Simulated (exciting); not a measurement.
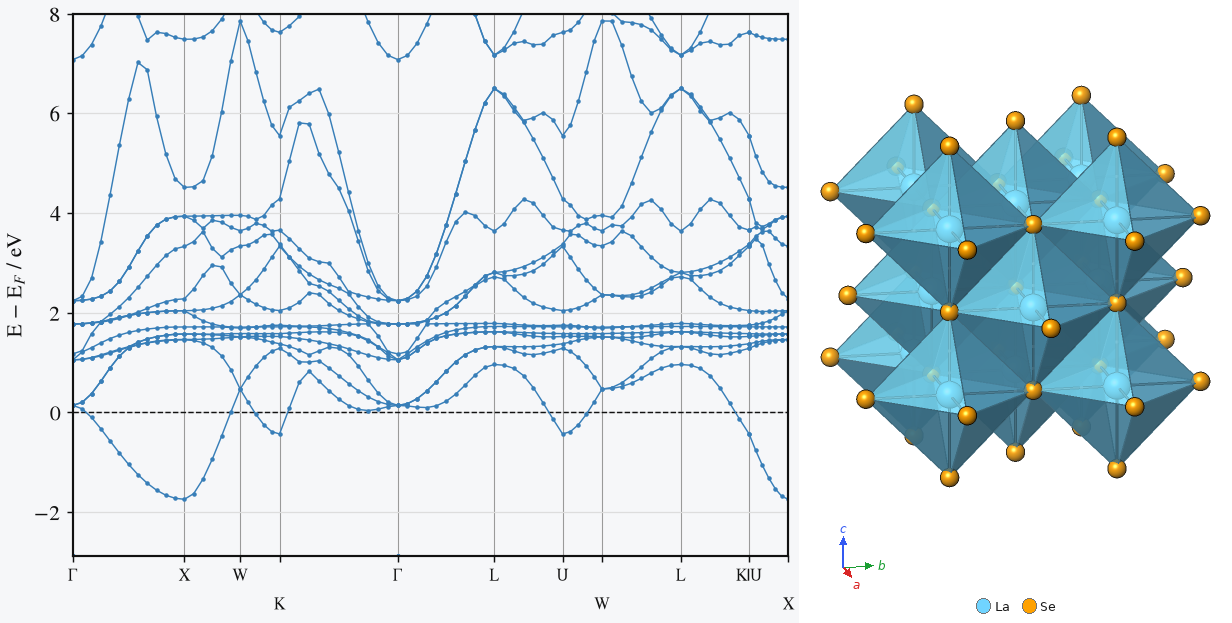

Band structure, beside the structure. Energies are counted from the Fermi level.

This input was run:

```xml
<input>
  <title>LaSe</title>
  <structure speciespath="./" tshift="false">
    <crystal scale="1">
      <basevect>0.000000000000 5.725870157616 5.725870157616</basevect>
      <basevect>5.725870157616 0.000000000000 5.725870157616</basevect>
      <basevect>5.725870157616 5.725870157616 0.000000000000</basevect>
    </crystal>
    <species speciesfile="La.xml" rmt="2.3">
      <atom coord="0.000000000000 0.000000000000 0.000000000000"/>
    </species>
    <species speciesfile="Se.xml" rmt="2">
      <atom coord="0.500000000000 0.500000000000 0.500000000000"/>
    </species>
  </structure>
  <groundstate do="fromscratch" ngridk="8 8 8" rgkmax="9" gmaxvr="14" lmaxapw="10" lmaxmat="10" lmaxvr="8" xctype="LDA_PW" stype="Fermi Dirac" swidth="0.00183747" nempty="16" ValenceRelativity="iora*" epsengy="1e-05" epspot="1e-05" maxscl="60" outputlevel="high"/>
  <properties>
    <bandstructure>
      <plot1d>
        <path steps="80">
          <point coord="0 0 0" label="G"/>
          <point coord="0.5 0 0.5" label="X"/>
          <point coord="0.5 0.25 0.75" label="W"/>
          <point coord="0.375 0.375 0.75" label="K"/>
          <point coord="0 0 0" label="G"/>
          <point coord="0.5 0.5 0.5" label="L"/>
          <point coord="0.625 0.25 0.625" label="U"/>
          <point coord="0.5 0.25 0.75" label="W"/>
          <point coord="0.5 0.5 0.5" label="L"/>
          <point coord="0.375 0.375 0.75" label="K" breakafter="true"/>
          <point coord="0.625 0.25 0.625" label="U"/>
          <point coord="0.5 0 0.5" label="X"/>
        </path>
      </plot1d>
    </bandstructure>
    <dos nwdos="300" winddos="-0.6 0.5" inttype="tetra" ngrdos="100" nsmdos="2"/>
    <chargedensityplot>
      <plot3d>
        <box grid="22 22 22">
          <origin coord="0 0 0"/>
          <point coord="1 0 0"/>
          <point coord="0 1 0"/>
          <point coord="0 0 1"/>
        </box>
      </plot3d>
    </chargedensityplot>
    <elfplot>
      <plot3d>
        <box grid="22 22 22">
          <origin coord="0 0 0"/>
          <point coord="1 0 0"/>
          <point coord="0 1 0"/>
          <point coord="0 0 1"/>
        </box>
      </plot3d>
    </elfplot>
    <exccplot>
      <plot3d>
        <box grid="22 22 22">
          <origin coord="0 0 0"/>
          <point coord="1 0 0"/>
          <point coord="0 1 0"/>
          <point coord="0 0 1"/>
        </box>
      </plot3d>
    </exccplot>
  </properties>
</input>
```

System: rocksalt LaSe, space group Fm-3m (No. 225), 2 atoms in the primitive cell.

exciting; LDA, all-electron LAPW+lo, shipped species files, valence relativity iora*, no spin polarisation, no spin-orbit coupling, 8×8×8 k mesh, Fermi-Dirac smearing of 0.05 eV.

Is there a gap at the Fermi level?

Answer. A metal: 1 band crosses the Fermi level along this path.

Which levels at K lie nearest to the Fermi level?

Answer. At K the nearest levels lie 0.44 eV below and 1.28 eV above the Fermi level.

An odd number of electrons without spin polarisation forces a metal. Spin-orbit coupling is left out, which matters for La and Se. Bands are joined in order of energy, so crossings between the computed points show as kinks or gaps.

A run of the LDA band structure behind this (2 atoms in its input) took 4.3 min (wall time) on one thread of Arm Neoverse V2. Command: `OMP_NUM_THREADS=1 exciting_smp`. The host was shared, so the time is rough.
